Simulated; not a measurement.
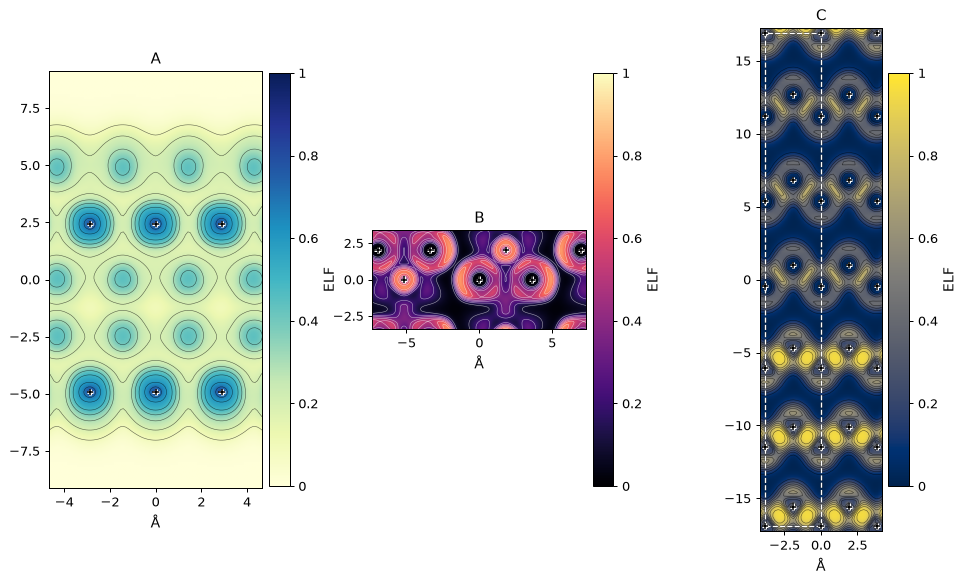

The ELF of 3 systems, each on a plane through atoms (crosses mark nuclei in the plane).

Computed with DFT PBE, scalar-relativistic, plane waves, PAW.

System 1: SiGe (interface cell), the (100) plane of the calculation cell. 

```xyz
24
Lattice="3.8403 0.0000 0.0000 0.0000 3.8403 0.0000 0.0000 0.0000 33.8347" Properties=species:S:1:pos:R:3 pbc="T T T"
Si    0.0000    0.0000   33.8272
Si    1.9201    0.0000    1.3453
Si    1.9201    1.9201    2.7044
Si    0.0000    1.9201    4.0622
Si    0.0000    0.0000    5.4193
Si    1.9201    0.0000    6.7764
Si    1.9201    1.9201    8.1335
Si    0.0000    1.9201    9.4910
Si    0.0000    0.0000   10.8481
Si    1.9201    0.0000   12.2059
Si    1.9201    1.9201   13.5643
Si    0.0000    1.9201   14.9187
Ge    0.0000    0.0000   16.3232
Ge    1.9201    0.0000   17.7899
Ge    1.9201    1.9201   19.2509
Ge    0.0000    1.9201   20.7143
Ge    0.0000    0.0000   22.1776
Ge    1.9201    0.0000   23.6413
Ge    1.9201    1.9201   25.1046
Ge    0.0000    1.9201   26.5683
Ge    0.0000    0.0000   28.0317
Ge    1.9201    0.0000   29.4947
Ge    1.9201    1.9201   30.9560
Ge    0.0000    1.9201   32.4221
```

System 2: Au (slab), the (010) plane of the calculation cell, a cut from vacuum to vacuum. Computed without spin polarisation.

```
Au
1.0
     2.88358    0.00000    0.00000
     1.44179    2.49725    0.00000
     0.00000    0.00000   24.41774
Au
5
Direct
  0.00000 0.00000 0.29821
  0.33333 0.33333 0.39993
  0.66667 0.66667 0.50000
  0.00000 0.00000 0.60007
  0.33333 0.33333 0.70179
```

System 3: Te2Mo, the (110) plane of the conventional cell. Space group P6₃/mmc; computed pressure about 2 GPa in this cell; computed without spin polarisation.

### Match each panel to its system.

Panel A is system 2, Au: the plane holds Au. Au–Au (2.88 Å): the ELF is about 0.20 at the midpoint (no shared electron pair shows on this line). Panel B is system 3, Te2Mo: the plane holds Te and Mo. Te–Mo (2.72 Å): the ELF is about 0.55 at the midpoint. Panel C is system 1, SiGe: the plane holds Si and Ge. Si–Si (2.35 Å): the ELF peaks at about 0.95 between the atoms, as expected for a shared electron pair.

Wall-clock times: PBE single point (24 atoms), 7.4 s; PBE relaxation (2 runs, 5 to 6 atoms), 8.3 to 15 s each. They ran on 8 threads of Intel Xeon Platinum 8375C (Ice Lake) or Intel Xeon Platinum 8488C (Sapphire Rapids). Launch command of the longest: `dft run input.yaml --threads 8 --pin off --max-ram 24576MiB --backend cpu --events-out ev --progress --plain --runs-dir out`. This isn't a like-for-like benchmark. The hosts were shared with other jobs. The program was a development build.
